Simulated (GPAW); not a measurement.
This input was run:

```python
import numpy as np
from ase import Atoms
from ase.dft.bandgap import bandgap
from ase.io import write
from ase.units import GPa
from ase.parallel import parprint
from gpaw import GPAW, PW
from gpaw.spinorbit import soc_eigenstates

atoms = Atoms(['Se', 'Se', 'Se', 'Se', 'W', 'W'],
              cell=[[3.2899984529, 0.0, 0.0],
                    [-1.6449992265, 2.8492222387, 0.0],
                    [0.0, 0.0, 22.685]],
              scaled_positions=[[0.66666667, 0.33333333, 0.28330924],
                                [0.66666667, 0.33333333, 0.43081904],
                                [0.3333333367, 0.6666666633, 0.56918096],
                                [0.3333333367, 0.6666666633, 0.71669076],
                                [0.3333333367, 0.6666666633, 0.35706414],
                                [0.66666667, 0.33333333, 0.64293586]],
              pbc=True)

calc = GPAW(mode=PW(600),
            xc='LDA',
            kpts={'size': (9, 9, 1), 'gamma': True},
            occupations={'name': 'fermi-dirac', 'width': 0.05},
            nbands=46,
            convergence={'density': 1e-05, 'energy': 1e-05},
            maxiter=150,
            txt='gpaw.txt')
atoms.calc = calc
energy = atoms.get_potential_energy()
forces = atoms.get_forces()
stress = atoms.get_stress()
calc.write('gs.gpw')
write('result.traj', atoms)
parprint(f'Energy: {energy:.6f} eV')
parprint('Forces (eV/A):')
parprint(forces.round(4))
parprint('Stress (GPa):', (stress / GPa).round(3))
parprint('Fermi level:', round(calc.get_fermi_level(), 4), 'eV')
parprint(f'Gap: {bandgap(calc)[0]:.4f} eV, direct: {bandgap(calc, direct=True)[0]:.4f} eV')

path = atoms.cell.bandpath('GMKGALHA,LM,KH', npoints=61, eps=1e-4)
bs_calc = calc.fixed_density(kpts=path, symmetry='off', nbands=80,
                             convergence={'bands': 'CBM+6.0', 'eigenstates': 1e-6}, txt='bands.txt')
bs = bs_calc.band_structure()
bs.write('bs.json')
parprint(f'Gap on the path: {bandgap(bs_calc)[0]:.4f} eV')

soc = soc_eigenstates(bs_calc, theta=54.7, phi=45)
np.savetxt('soc_bands.dat', soc.eigenvalues(), fmt='%.4f')
mesh = soc_eigenstates('gs.gpw', theta=54.7, phi=45)
np.savetxt('soc_mesh.dat', mesh.eigenvalues(), fmt='%.4f')
parprint('Fermi level with spin-orbit coupling:', round(mesh.fermi_level, 4), 'eV')
```

System: a slab of WSe$_{2}$, 6 atoms in the cell.

Computed with GPAW 26.7.0: LDA, the program's PAW data sets (release 1.2.1) made for this functional, spin-orbit coupling, no magnetisation, 9×9×1 k mesh, 600 eV cutoff, Fermi-Dirac smearing of 0.05 eV.

What will the band structure look like? The path is Γ–M–K–Γ.

The bands leave a gap. The gap along this path is 1.17 eV and indirect, from the valence-band top at K to the conduction-band bottom between K and Γ; the smallest direct gap is 1.30 eV, at K. At Γ the top valence band lies only 0.04 eV lower. The top valence band spans 1.2 eV and the lowest conduction band 1.4 eV. The direct gaps are 2.57 eV at Γ, 2.96 eV at M and 1.30 eV at K.

Spin-orbit coupling was added after a scalar SCF, so levels and gaps hold it while energy, forces, pressure and moments don't. This program's spin-orbit splittings come out too wide for heavy elements. The spacing between the layers, which shifts such gaps, was taken as given. LDA, GGA and most meta-GGA functionals understate gaps. The cell was derived from a database entry in an earlier step, so it needn't be the measured one.

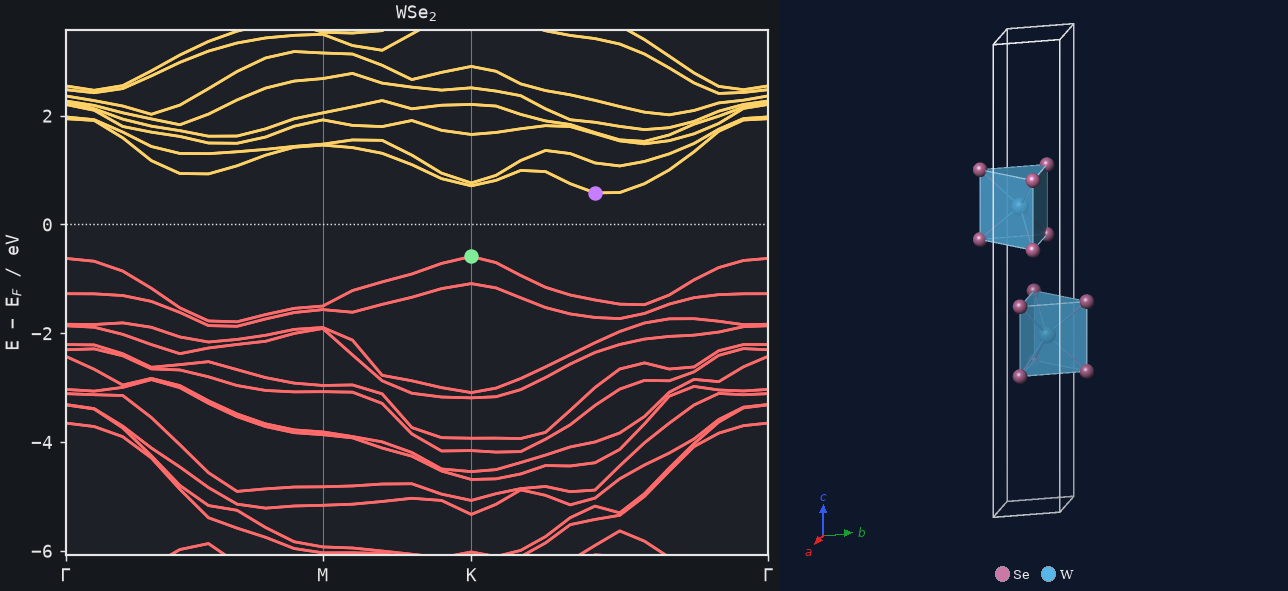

Band structure, beside the structure. Energies are counted from the Fermi level.

The LDA band structure behind this (6 atoms in its input) needed 3.8 min on 4 MPI ranks of Intel Xeon Platinum 8375C (Ice Lake). The host was shared with other jobs, which can slow a run.
